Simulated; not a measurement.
Cell and atoms:

```
In As
1.0
     6.08747    0.00000    0.00000
     0.00000    6.08747    0.00000
     0.00000    0.00000    6.08747
In As
4 4
Direct
  0.00000 0.00000 0.00000
  0.00000 0.50000 0.50000
  0.50000 0.00000 0.50000
  0.50000 0.50000 0.00000
  0.75000 0.25000 0.25000
  0.75000 0.75000 0.75000
  0.25000 0.25000 0.75000
  0.25000 0.75000 0.25000
```

Question: What crystal do these data define?

Answer: The solid is InAs. It takes space group F-43m (No. 216) on a face-centred cubic lattice. The prototype is zinc blende (sphalerite type). One cell contains 4 In, 4 As, 8 atoms in all. Each In atom has four As in a tetrahedral arrangement at 2.64 Å around it. Each As atom has four In in a tetrahedral arrangement at 2.64 Å around it. The bonds build a three-dimensional framework.

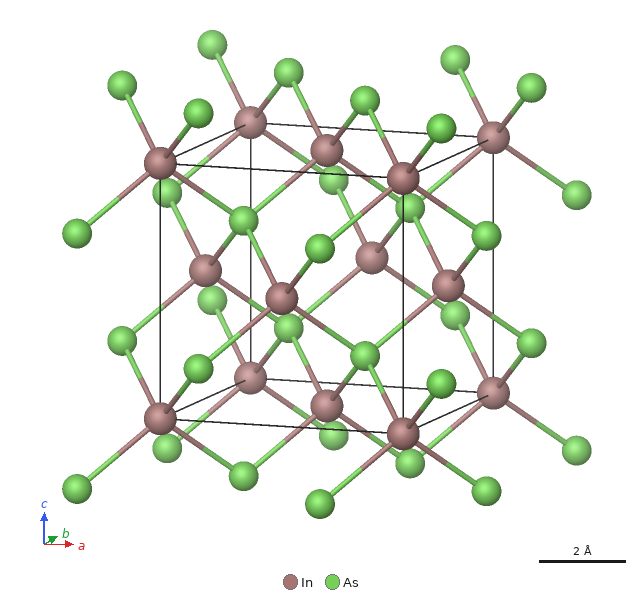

An orthographic ball-and-stick view of the structure, slightly off an axis. The edges of the conventional unit cell are marked. Every bond is drawn to its end, so some atoms lie outside the box. Colours: indium brown, arsenic green.

Its origin is a structure based on an entry of the Crystallography Open Database. Earlier steps of the study may have refined or changed the cell and positions. It went into a calculation with the program.

Run time: a run of the PBEsol single point behind this (2 atoms in its input) took 15 s of wall time on one thread of Intel Xeon Platinum 8259CL (Skylake/Cascade Lake), with a peak memory of 0.56 GiB. Launch command: `dft run input.yaml --threads 1 --pin off --max-ram 2560MiB --backend cpu --events-out ev --progress --plain --runs-dir out`. The host was shared, so the time is rough. The program was a development build.
